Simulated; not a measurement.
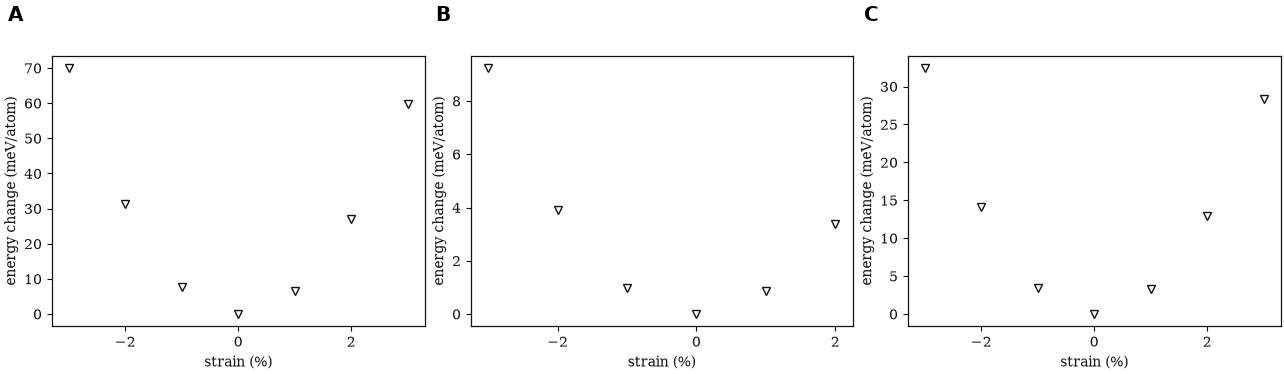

Each panel shows the energy change against strain for one of these solids: MnB₂, P6/mmm (No. 191), 7.3 Å³/atom, strain kind biaxial ab; MnGa, P4/mmm (No. 123), 12.8 Å³/atom, strain kind uniaxial a; MnPt, P4/mmm (No. 123), 14.4 Å³/atom, strain kind isotropic.

Computed with an electronic-structure code: energy, stress and cell of a relaxed crystal along a series of strains, atoms and what the cell freedom names relaxed within the symmetry; stress is positive in compression; plane waves with PAW datasets, Γ-centred k mesh; energies extrapolated to zero smearing. Level: PBEsol, collinear spin. The state reached is ferromagnetic.

Match the panels to the solids.

Answer. A is MnPt (energy change from 0.00 meV/atom to 69.96 meV/atom); B is MnGa (energy change from 0.00 meV/atom to 9.23 meV/atom); C is MnB₂ (energy change from 0.00 meV/atom to 32.42 meV/atom).

Wall time of the runs with 2 to 3 atoms in the input: PBEsol single point (9 runs), 11 to 42 s each; PBEsol cell relaxation (11 runs), 32 s to 2 min each. They ran on one thread (processor not recorded). The times give a sense of scale, and aren't a controlled comparison. The program was a development build.
